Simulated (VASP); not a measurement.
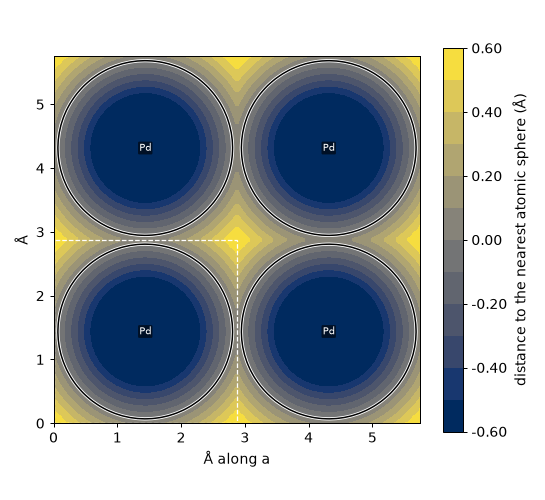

Map of the distance to the nearest atomic sphere in MnPd (P4/mmm), computed on the section z = 0.500 (parallel to a and b; the dashed line is one cell). The black line marks the spheres' surfaces; positive values are empty space; unlabelled circles belong to atoms above or below the section.

Hard-sphere model; metallic radii: Pd 1.37 Å, Mn 1.27 Å.

The cell is taken from an entry of the Crystallography Open Database, as set up for an electronic-structure calculation.

```
Pd Mn
1.0
     2.87700    0.00000    0.00000
     0.00000    2.87700    0.00000
     0.00000    0.00000    3.58500
Pd Mn
1 1
Cartesian
  1.4385 1.4385 1.7925
  0.0000 0.0000 0.0000
```

**Where is the largest hole in this section, and how large is it?**

At 0.000, 0.067, 0.500 (fractional), where the distance reaches 0.53 Å; it is enclosed by 2 Mn + 2 Pd (then 2 Pd). It is the largest hole of the crystal.

**How much of the crystal lies outside the spheres?**

About 35 % of the cell's volume, and 30 % of this section's area.

**What can pass through?**

The largest sphere that fits anywhere has a diameter of 1.07 Å; the largest that can travel through the crystal, about 0.6 Å.

Cost: the PBE single point behind this (2 atoms in its input) took 64 s (wall time) on one MPI rank of Intel Xeon Platinum 8488C (Sapphire Rapids). The command was `mpirun -np 1 vasp_std > vasp.out`. The host was shared with other jobs, which can slow a run.
